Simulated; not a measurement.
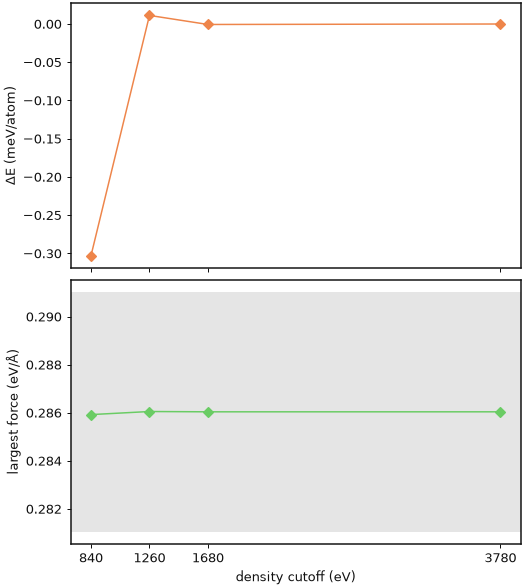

Scan of the density cutoff.
Hf3N2 (R3m, 5 atoms in the cell); the program, DFT PBEsol, scalar-relativistic, plane waves, PAW; cutoff 420 eV, 12×12×12 k-mesh, Gaussian smearing of 0.1 eV.
ΔE is the free energy less its value at the largest setting, 3780 eV.
Dashed lines or grey bands mark the tolerance: 0.005 eV/Å.
The atoms sit off their equilibrium sites.

What is enough for the free energy to 1 meV/atom?

The free energy is within 1 meV/atom of the largest setting's value at every setting shown, 840 eV included. The largest deviation is 0.3 meV/atom.

How does the largest force behave (tolerance 0.005 eV/Å)?

The largest force is within 0.005 eV/Å of the largest setting's value at every setting shown, 840 eV included. The largest deviation is 0.0001 eV/Å.

Run times: 4 timed runs behind this (PBEsol single point; inputs of 5 atoms) needed 60 to 94 s of wall time each, on one thread of Intel Xeon at 2.7 GHz. The hosts were shared, so the times are rough. The program was a development build.
